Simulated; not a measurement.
## Run report: Mo3HS6, geometry relaxation (part 2 of 2)

Mo3HS6 (slab, 10 atoms in the cell); DFT PBEsol, scalar-relativistic, plane waves, PAW, no spin polarisation; cutoff 420 eV, 10×5×1 k-mesh, Gaussian smearing of 0.1 eV. The structure derives from an entry of the Crystallography Open Database. The input holds or restrains some coordinates. It belongs to a series of runs on one base structure; here: H over the place (0/6, 0/6) of the surface cell, its height relaxed.

Geometry of the input (Å; fractional positions):
```
3.1204  0.0000  0.0000
-1.5602  6.1523  0.0000
0.0000  0.0000  25.6598
S  0.8927  0.7854  0.3313
Mo 0.5322  0.0643  0.3568
S  0.1716  0.3432  0.3824
S  0.4249  0.8498  0.4354
Mo 0.0634  0.1268  0.4560
S  0.7047  0.4095  0.4862
S  0.9629  0.9257  0.5411
Mo 0.6029  0.2057  0.5589
S  0.1730  0.3460  0.6172
H  0.1730  0.3460  0.6702
```

```
WARN: The output density's exchange-correlation potential varies sharply where the density is thin. Do not read a vacuum level from v_tot or v_xc, or from such a field of the output density. On a cell that repeats whose density bears no net charge and no dipole along the vacuum's axis use v_es (v_loc + v_h of the components); under efield.dipole_correction with no amplitude use v_es + v_field, which holds any external_charges[].barrier, or the levels of the report's work_function block, which leave it out; under a non-zero efield.amplitude the vacuum is tilted and has no level; on a cell that repeats and bears such a dipole with no correction it is tilted too, and efield.dipole_correction with no amplitude gives each side of its ramp a level where efield: is served; in a cell that repeats whose density bears a net charge (total_charge, or a fill off its count) it is curved and has none; of a slab under crystal.periodic whose density bears no net charge use v_es, which has a level on each side, short of where the two are joined; of another it falls or rises all the way out and has none; of a slab beside external_charges read slab_vacuum_level instead, which it has where they leave it neutral. The grid or the basis barely resolves most such structure, and the values can differ between equally converged runs; as a rule a tighter scf.convergence.dr2_threshold does not remove it. Where the density itself ripples (under the LDA too) a higher basis.ecutwfc lessens it. The files hold the spikes' plane waves up to the density's cutoff. Files: v_tot_of_output_density and the like, and their columns of v_z.tsv (output.write_potential); v_xc_of_output_density and the like, and their columns of v_comp_z.tsv (output.write_potential_components). Measured: with its Gaussian average of σ = 0.25 Å subtracted twice, the exchange-correlation potential is over 0.1 eV at 370 of the grid points where the equally averaged density (valence and model cores) is under 1e-3 e/Å³, and 0.250 eV at the most among them, at an averaged density of 8.7e-4 e/Å³. The input density's (outcome.potential() and, of a run that writes arrays, v_tot and v_xc) is over 0.1 eV, so measured, at 372 points of its own thin density, 0.251 eV at the most. See output.write_potential in the manual, Limitations
SCF converged after 3 iterations
Free energy (F): -20021.162270 eV
Harris-Foulkes:  -20021.162270 eV  (|F-HF|=9.75e-10)
Internal energy: -20021.136595 eV  (E = F + TS)
E sigma→0 (E₀):  -20021.149433 eV
Entropy (-TS):   -0.025675 eV (-2.567 meV/atom)
Fermi energy:    1.207242 eV
Dipole field:    D = 0.087225 V/Å  (p = 0.237455 e·Å, saw-weighted, corrected)
Work function:   Φ+ = 2.6537 eV   Φ− = 4.8919 eV
Levels:          The Fermi level and band energies are counted from a zero that moves with the ramp; work functions are not
--- Per-component energies (eV) ---
  E_band       = -1246.555031
  E_kinetic    = 1980.175966
  E_local      = -64058.363233  (includes V_loc(G=0)·N_el)
  E_nonlocal   = 608.745501
  E_hartree    = 30950.873149
  E_xc         = -1131.329301
  E_vxc        = -1219.126898  (∫ρ·V_xc dr)
  E_paw        = -12937.339598  (= ΣΔE_a)
  E_vpaw       = -466.301466  (= ΣTr[D̂ρ^β])
  E_aug_tail   = -0.001026  (compensation charges beyond the density's cutoff)
  E_efield     = 0.010356  (sawtooth field / dipole correction)
  E_vefield    = 6.557982  (∫n·V_field dr)
  E_ewald      = 24565.091997
  E_core_change = 0.999594  (= ΣΔE_core)
  E_smearing   = -0.025675  (= −TS)
  E_closure    = -0.000000  (closes the sum)
  Σ components = -20021.162270   (vs F -20021.162270, Δ=0.00e0)
--- Forces (eV/Å), atoms counted from 1 ---
  atom   1  S      0.00000657     1.66071239    -0.59988669
  atom   2  Mo     0.00010796    -3.03538286     2.78552257
  atom   3  S      0.00004890     0.91629227    -1.35068810
  atom   4  S      0.00013155     0.31068104    -1.24597814
  atom   5  Mo    -0.00029334     0.09623334     0.65634866
  atom   6  S     -0.00009062     0.05273044    -0.06232073
  atom   7  S      0.00019104     0.12799424     0.03841014
  atom   8  Mo    -0.00001486    -0.24554806    -0.19323165
  atom   9  S     -0.00009535     0.29139039    -0.02887041
  atom  10  H      0.00000713    -0.17509444     0.00065102
  max |Σ_I F_I| component: 4.33e-5 eV/Å
--- Band table (eV; the first three rows and the last of 26) ---
  k-point 0: bands = ["-60.5166", "-60.4158", "-60.1266", "-34.9099", "-34.7100", "-34.6968", "-34.4436", "-34.4430", "-34.4249", "-34.2910", "-34.2531", "-34.1802", "-14.2312", "-13.6352", "-12.6103", "-12.4319", "-12.2788", "-11.1933", "-6.9831", "-5.5618", "-5.0755", "-4.5857", "-4.0917", "-3.7126", "-3.3414", "-3.0173", "-2.8222", "-2.6753", "-2.6402", "-2.2062", "-1.8717", "-1.1010", "-1.0802", "-0.7803", "-0.5361", "-0.3646", "-0.2143", "-0.1311", "0.1658", "0.6072", "1.2922", "1.4530", "2.0466", "2.4133", "2.5331", "2.8769", "3.1196", "3.1985", "4.0240", "4.2828"]
  k-point 1: bands = ["-60.5166", "-60.4158", "-60.1266", "-34.9099", "-34.7100", "-34.6968", "-34.4437", "-34.4430", "-34.4249", "-34.2910", "-34.2531", "-34.1802", "-14.2179", "-13.5582", "-12.6456", "-12.4370", "-12.3278", "-11.2620", "-6.9958", "-5.3303", "-5.1459", "-4.5237", "-3.9453", "-3.7521", "-3.3152", "-3.0157", "-2.8800", "-2.6842", "-2.6454", "-2.1904", "-1.9749", "-1.2332", "-1.0829", "-0.9687", "-0.7542", "-0.3401", "-0.2818", "0.1502", "0.2418", "0.6507", "1.2412", "1.4326", "2.1080", "2.3665", "2.5223", "2.8555", "3.0883", "3.2610", "4.0165", "4.4091"]
  k-point 2: bands = ["-60.5166", "-60.4158", "-60.1266", "-34.9099", "-34.7100", "-34.6968", "-34.4437", "-34.4430", "-34.4249", "-34.2910", "-34.2532", "-34.1802", "-14.1979", "-13.3655", "-12.8424", "-12.4546", "-12.3107", "-11.3830", "-7.0180", "-5.2921", "-4.7312", "-4.3450", "-4.0083", "-3.7656", "-3.2529", "-3.0129", "-2.9915", "-2.8139", "-2.5939", "-2.1649", "-2.1642", "-1.5563", "-1.0880", "-1.0545", "-0.7745", "-0.3911", "-0.3479", "0.1206", "0.4497", "0.8366", "1.1681", "1.3556", "2.1886", "2.3000", "2.5182", "2.8267", "2.9235", "3.5393", "4.0107", "4.4461"]
  k-point 25: bands = ["-60.4909", "-60.3905", "-60.1033", "-34.8568", "-34.7943", "-34.7444", "-34.6682", "-34.6629", "-34.4284", "-34.3901", "-34.2904", "-34.2279", "-13.3892", "-12.2256", "-12.0326", "-11.7759", "-11.6315", "-10.6760", "-6.5350", "-5.7350", "-5.5811", "-5.1220", "-4.5306", "-4.3978", "-4.0159", "-3.6482", "-3.4371", "-3.2181", "-3.0320", "-2.7718", "-2.4984", "-2.3666", "-2.0541", "-1.9182", "-1.5462", "-0.8919", "-0.6945", "0.4597", "1.2454", "1.3214", "1.4358", "2.2582", "2.5744", "2.8013", "2.8994", "3.0191", "3.2847", "3.4102", "4.0831", "5.2334"]
--- Relaxed structure (4 steps of the walk, 4 accepted, 0 SCFs on fresh bases) ---
  F+E_penalty+E_count = -20021.16227048 eV   max|allowed force component| = 6.510e-4 eV/Å
  atoms:
    - { symbol: S, position: [0.8927222995449999, 0.7854433173999998, 0.3312576919] }
    - { symbol: Mo, position: [0.532156033795, 0.06431078589999999, 0.3568487551] }
    - { symbol: S, position: [0.17158976799500003, 0.3431782543, 0.38243981819999995] }
    - { symbol: S, position: [0.42487769244499995, 0.8497541031999999, 0.4354374435999999] }
    - { symbol: Mo, position: [0.06342210659500001, 0.1268429315, 0.45603511569999994] }
    - { symbol: S, position: [0.7047333470449999, 0.4094654123999999, 0.48619708939999995] }
    - { symbol: S, position: [0.9628709171449998, 0.9257405525999999, 0.5411345583] }
    - { symbol: Mo, position: [0.6028616923449999, 0.20572210299999993, 0.5588565878] }
    - { symbol: S, position: [0.17301969724500002, 0.34603811279999996, 0.6172031673] }
    - { symbol: H, position: [0.17301969724500002, 0.34603811279999996, 0.6705481676714825] }
```

Trajectory as extended XYZ (Å, eV, eV/Å), 4 frames, from step=1 to step=4:
```
10
Lattice="3.1204 0.0000 0.0000 -1.5602 6.1523 0.0000 0.0000 0.0000 25.6598" Properties=species:S:1:pos:R:3:forces:R:3 step=1 energy=-20021.16144
S     1.5602    4.8323    8.5000    0.0000   1.6608  -0.5999
Mo    1.5602    0.3957    9.1567    0.0001  -3.0355   2.7845
S     0.0000    2.1113    9.8133    0.0001   0.9156  -1.3507
S     0.0000    5.2280   11.1732    0.0001   0.3110  -1.2466
Mo    0.0000    0.7804   11.7018   -0.0003   0.0962   0.6591
S     1.5602    2.5192   12.4757   -0.0001   0.0535  -0.0634
S     1.5602    5.6955   13.8854    0.0002   0.1298   0.0411
Mo    1.5602    1.2657   14.3401    0.0000  -0.2500  -0.2044
S     0.0000    2.1289   15.8373   -0.0001   0.2942  -0.2094
H     0.0000    2.1289   17.1973    0.0000  -0.1759   0.1897
10
Lattice="3.1204 0.0000 0.0000 -1.5602 6.1523 0.0000 0.0000 0.0000 25.6598" Properties=species:S:1:pos:R:3:forces:R:3 step=2 energy=-20021.16209
S     1.5602    4.8323    8.5000    0.0000   1.6607  -0.5999
Mo    1.5602    0.3957    9.1567    0.0001  -3.0355   2.7854
S     0.0000    2.1113    9.8133    0.0000   0.9160  -1.3505
S     0.0000    5.2280   11.1732    0.0001   0.3110  -1.2463
Mo    0.0000    0.7804   11.7018   -0.0003   0.0962   0.6574
S     1.5602    2.5192   12.4757   -0.0001   0.0532  -0.0629
S     1.5602    5.6955   13.8854    0.0002   0.1286   0.0396
Mo    1.5602    1.2657   14.3401    0.0000  -0.2475  -0.1981
S     0.0000    2.1289   15.8373   -0.0001   0.2925  -0.1134
H     0.0000    2.1289   17.2020    0.0000  -0.1754   0.0884
10
Lattice="3.1204 0.0000 0.0000 -1.5602 6.1523 0.0000 0.0000 0.0000 25.6598" Properties=species:S:1:pos:R:3:forces:R:3 step=3 energy=-20021.16227
S     1.5602    4.8323    8.5000    0.0000   1.6607  -0.5999
Mo    1.5602    0.3957    9.1567    0.0001  -3.0354   2.7855
S     0.0000    2.1113    9.8133    0.0000   0.9163  -1.3508
S     0.0000    5.2280   11.1732    0.0001   0.3106  -1.2460
Mo    0.0000    0.7804   11.7018   -0.0003   0.0962   0.6563
S     1.5602    2.5192   12.4757   -0.0001   0.0527  -0.0624
S     1.5602    5.6955   13.8854    0.0002   0.1280   0.0384
Mo    1.5602    1.2657   14.3401    0.0000  -0.2456  -0.1933
S     0.0000    2.1289   15.8373   -0.0001   0.2914  -0.0287
H     0.0000    2.1289   17.2061    0.0000  -0.1751   0.0007
10
Lattice="3.1204 0.0000 0.0000 -1.5602 6.1523 0.0000 0.0000 0.0000 25.6598" Properties=species:S:1:pos:R:3:forces:R:3 step=4 energy=-20021.16227
S     1.5602    4.8323    8.5000    0.0000   1.6607  -0.5999
Mo    1.5602    0.3957    9.1567    0.0001  -3.0354   2.7855
S     0.0000    2.1113    9.8133    0.0000   0.9163  -1.3507
S     0.0000    5.2280   11.1732    0.0001   0.3107  -1.2460
Mo    0.0000    0.7804   11.7018   -0.0003   0.0962   0.6563
S     1.5602    2.5192   12.4757   -0.0001   0.0527  -0.0623
S     1.5602    5.6955   13.8854    0.0002   0.1280   0.0384
Mo    1.5602    1.2657   14.3401    0.0000  -0.2455  -0.1932
S     0.0000    2.1289   15.8373   -0.0001   0.2914  -0.0289
H     0.0000    2.1289   17.2061    0.0000  -0.1751   0.0007
```

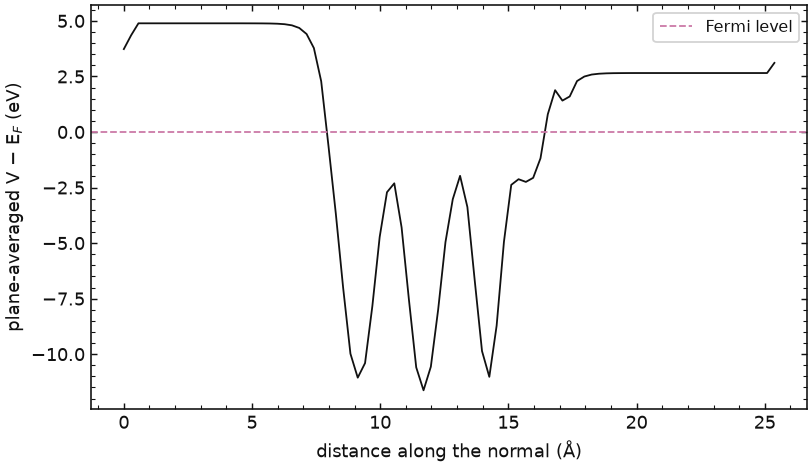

Figure 1. Plane average of the electrostatic potential energy of an electron across the cell, from the Fermi level. The vacuum level lies 2.65 eV above the Fermi level on the upper side and 4.89 eV on the lower.

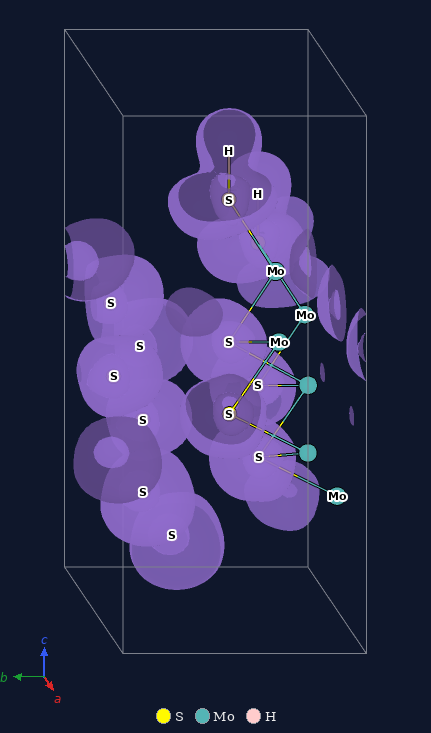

Figure 2. Isosurface of the electron localisation function at 0.7 (purple), seen at an oblique angle. Only the valence region is drawn (cores and ρ < 0.01 e/Å³ removed). Sticks mark near contacts. Mo–S (2.25 Å): the ELF is about 0.50 at the midpoint. In a PAW calculation such maps are meaningful between the atoms, not at the nuclei.

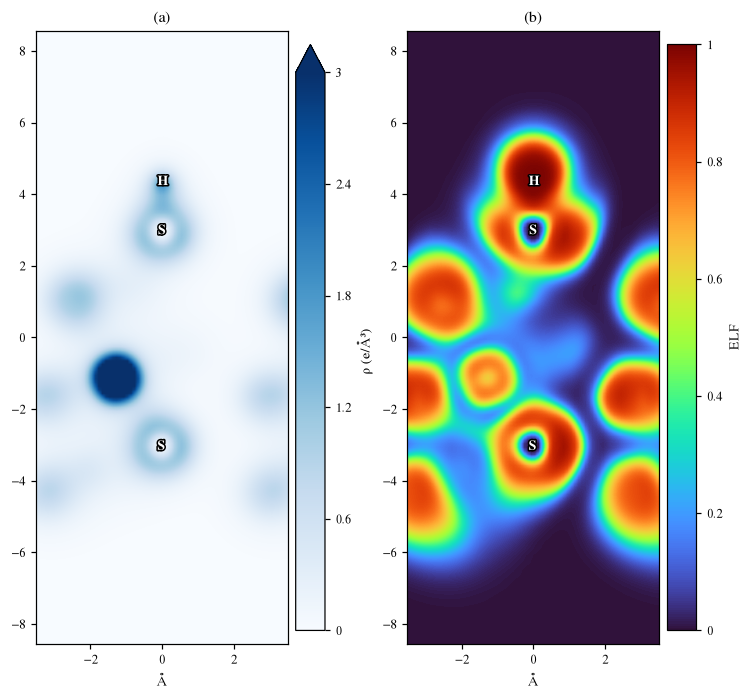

Figure 3. (a) valence electron density; (b) electron localisation function on the (100) plane of the calculation cell, a cut from vacuum to vacuum. Atoms in the plane: S and H. S–H (1.37 Å): ρ is about 1.4 e/Å³ halfway; the ELF climbs to about 1 towards the hydrogen; a covalent bond by its length. The density dies away to nearly zero in the vacuum.

Results in brief:

- outcome: converged under the restraints of the input
- electrons treated: 79
- free energy: −20021.1623 eV
- work function, top face: 2.65 eV
- work function, bottom face: 4.89 eV
- Fermi energy: 1.207 eV
- gap on the k-point mesh: none (metallic)
- final volume: 492.61 Å³
- work function (upper face): 2.65 eV
- largest force (length of the vector) at the end, held atoms and coordinates included: 4.120 eV/Å
- wall time: 62 s (CPU time 4 min)
- peak memory: 1.2 GiB

The program warns: the structure was made exactly symmetric; the k-point mesh lowers the symmetry that the run can use; the exchange-correlation potential is rough where the density is thin. The cell holds an odd number of electrons but the run has no spin polarisation.

Hardware: 4 threads of Intel Xeon Platinum 8259CL (Skylake/Cascade Lake). The host was shared with other jobs. The program was a development build.
